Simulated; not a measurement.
Consider Cd.

Input file:

```
crystal:
  lattice:
    - [-1.7683619877, 1.7683619877, 1.7683619877]
    - [1.7683619877, -1.7683619877, 1.7683619877]
    - [1.7683619877, 1.7683619877, -1.7683619877]
  atoms:
    - { symbol: Cd, position: [0.0, 0.0, 0.0] }
basis:
  ecutwfc: 500
kpoints:
  mp_grid: { grid: [16, 16, 16] }
hamiltonian:
  xc: r2scan
scf:
  occupations: { method: gaussian, width: 0.1 }
output:
  forces: true
  stress: true
  eigenvalues: true
  write_density: true
  write_potential: true
  elf: true
  volumetric_format: npy
relax:
  adjacent_minimum: "off"
  f_tol: 0.01
  max_steps: 60
  cell: { stress_tol: 0.1 }
```

Launched as:

```sh
dft run input.yaml --threads 1 --pin off --max-ram 1331MiB --backend cpu --events-out ev --progress --plain --runs-dir out
```

Below, planes, directions and counts refer to the conventional cell (a = 3.54 Å, b = 3.54 Å, c = 3.54 Å, α = 90.00°, β = 90.00°, γ = 90.00°).

The fields are those of the relaxed geometry.

Space group Im-3m.

Method: DFT r2SCAN, scalar-relativistic, plane waves, PAW.

**Predict the valence pseudo-density and electron localisation function between the atoms.**

Cd–Cd (3.06 Å): ρ is about 0.16 e/Å³ halfway; the ELF is about 0.20 at the midpoint (no localised pair shows between them).

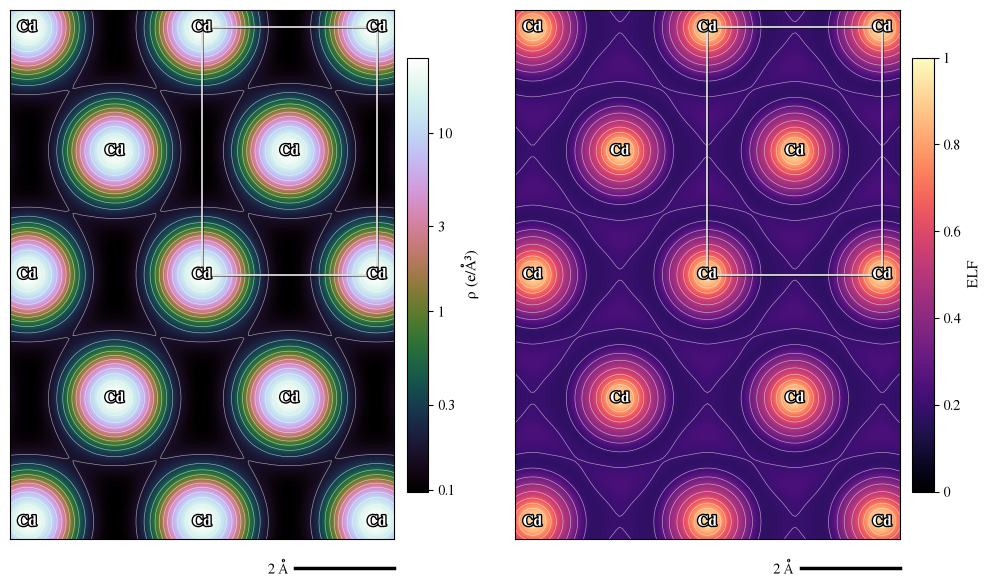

Computed valence pseudo-density and electron localisation function on the (110) plane of the conventional cell, in this order. 

Run time: the r2SCAN cell relaxation behind this took 19 s on one thread of Arm Neoverse N1. The host was shared with other jobs. The program was a development build.
